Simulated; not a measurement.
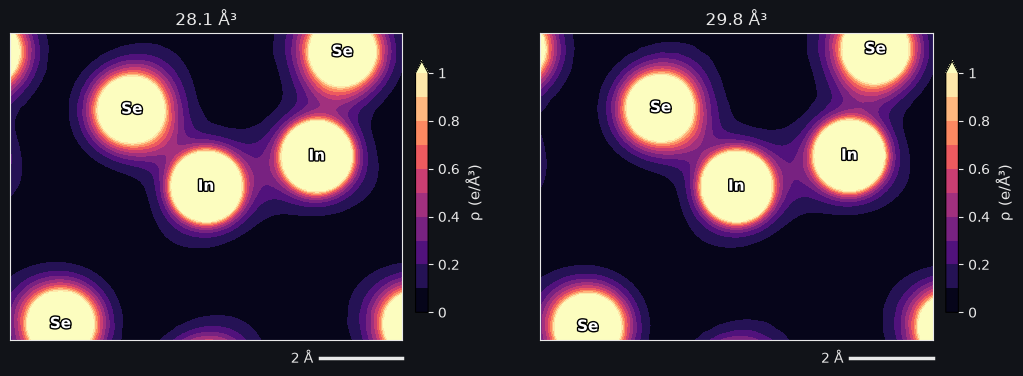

InSe. The valence pseudo-density of cells scaled evenly to different volumes (given per atom above each panel), on the (101̄) plane of each (indices in the axes of the cell below), at one length scale and on one colour scale.

Computed with an electronic-structure code, Kohn-Sham DFT of a periodic cell, rPW86-PBE, built-in PAW.

Core electrons are frozen (PAW), and the valence fields are smoothed inside the atomic spheres.

The largest cell:

```
In Se
1.0
     4.02649    0.00000    0.00000
    -2.01325    1.16235    8.49590
     2.01325   -3.48704    0.00000
In Se
2 2
Direct
  0.88860 0.66580 0.88860
  0.00000 0.00000 0.00000
  0.17190 0.51570 0.17190
  0.38350 0.15050 0.38350
```

| volume (Å³/atom) | In–Se contact in the plane (Å) | ρ at its midpoint (e/Å³) | pressure (GPa) | gap on the mesh (eV) | 
| --- | --- | --- | --- | --- |
| 28.07 | 2.598 | 0.430 | 7.9 | 0.46 | 
| 28.65 | 2.616 | ? | ? | ? | 
| 29.82 | 2.651 | 0.395 | 3.9 | 0.28 | 

What values belong in the row with question marks?

Over the known rows ln ρ falls by 1.60 per Å of In–Se distance (the line through the two), which gives 0.418 e/Å³ at 2.616 Å; the calculation gives 0.418 e/Å³. For the pressure, a straight line in volume between the neighbouring rows gives 6.6 GPa; the calculation gives 6.4. For the gap on the mesh, a straight line in volume between the neighbouring rows gives 0.40 eV; the calculation gives 0.39.

Run times: 3 timed runs behind this (rPW86-PBE single point; inputs of 4 atoms) needed 15 to 16 s of wall time each, on 2 threads of Arm Neoverse V1. Launch command: `dft run input.yaml --threads 2 --pin off --max-ram 5120MiB --backend cpu --events-out ev --progress --plain --runs-dir out`. The hosts were shared, so the times are rough. The program was a development build.
